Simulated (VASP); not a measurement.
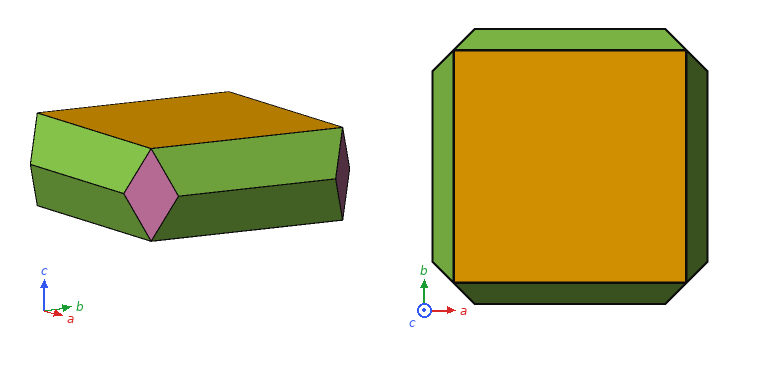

Two views of one computed crystal shape (BFDH rule; symmetry-equivalent faces share a colour; the right view looks down the c axis). A face and its opposite count as equivalent. Forms under 0.4 % of the area are left out.

What symmetry does this shape have?

Answer. Tetragonal, Laue class 4/mmm. A BFDH shape is always centrosymmetric and shows few forms, so it can't tell the point group within that class, and the other Laue class of the same system could look alike. It was computed for LaCuSb2 in P4/nmm, with forms {001}, {101} and {110}.

Origin: a cell listed in the Materials Project, as set up for an electronic-structure calculation.

Run time: the PBE single point behind this (8 atoms in its input) took 3.4 min of wall time on one MPI rank of AMD EPYC 9R45 (Zen 5). Command: `mpirun -np 1 vasp_std > vasp.out`. The host was shared with other jobs.
